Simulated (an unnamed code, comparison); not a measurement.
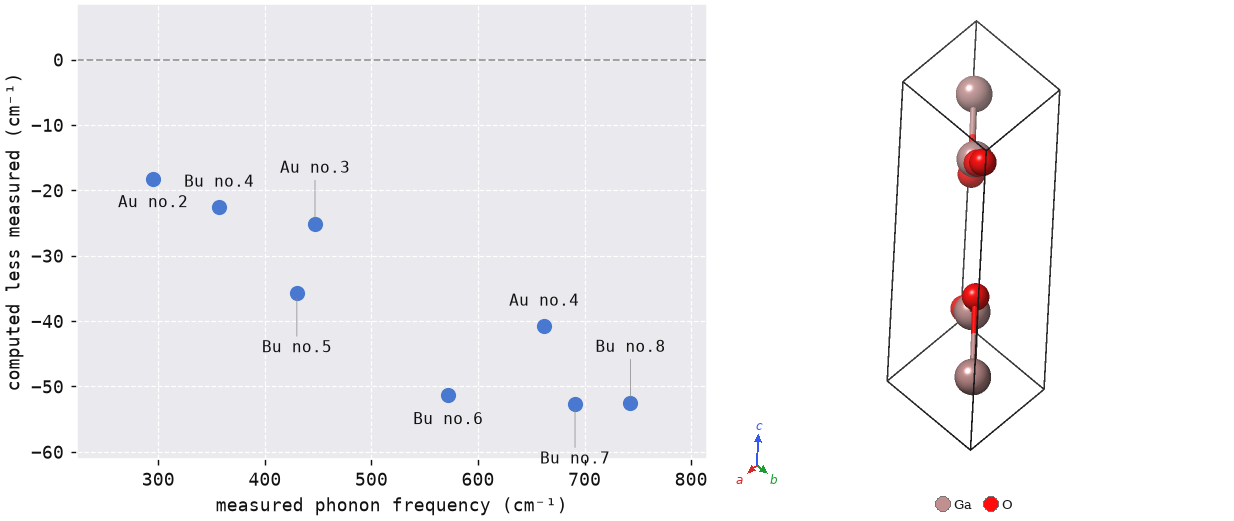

Calculation (unnamed code): density functional and related methods for the ideal system with static nuclei, beside a published experiment.

method PBE; wave cutoff 420 eV; k mesh 10x10x6.

Cell as given: a = 6.293 Å, b = 6.293 Å, c = 5.798 Å, α = 103.41°, β = 103.41°, γ = 27.93°; 10 atoms.

Figure. Comparison of calculated and measured values of the phonon frequency for Ga₂O₃ (beta, monoclinic), space group C2/m (No. 12). The deviations are plotted against the measured values. The cell is drawn beside the plot.

The measurement: infrared spectroscopic ellipsometry; bulk crystal.

Where a cell is printed it is the start; the values come from the cell relaxed at the level named.

The mean deviation, computed less measured, is −37.3 cm⁻¹ and the mean absolute deviation 37.3 cm⁻¹; every computed value is too low. The values, computed (measured): Au no.2 276.8 (295.0); Bu no.4 334.5 (357.0); Bu no.5 394.3 (430.0); Au no.3 421.9 (447.0); Bu no.6 520.6 (572.0); Au no.4 621.3 (662.0); Bu no.7 638.3 (691.0); Bu no.8 690.5 (743.0).

Keep in mind: about the measurement of Au no.2: Experimental oscillator strength not determined for this mode; comparatively large broadening; same transverse mode, by symmetry, rank and dipole along b; about the measurement of Bu no.8: Weak mode (small amplitude); same transverse mode, by symmetry and rank; weak in both measurement and calculation.

Notes kept with the whole set of runs made for this paper; some concern runs or levels that aren't shown here:
- The r2SCAN run 'dielectric' ended as timeout.

Run times: 7 of the runs behind this (unnamed code) needed 57 s to 25 min of wall time each (median 67 s), on 4 to 8 threads of Arm Neoverse V2 or Intel Xeon Platinum 8375C (Ice Lake). Of these: r2SCAN cell relaxation (10 atoms), 57 s on 8 threads; PBE+D3(BJ) cell relaxation (10 atoms), 58 s on 8 threads; PBE cell relaxation (10 atoms), 67 s on 4 threads; PBE phonon run, 24 min on 4 threads. Each time covers all that its run computed. The hosts were shared, and the unnamed code was a development build.
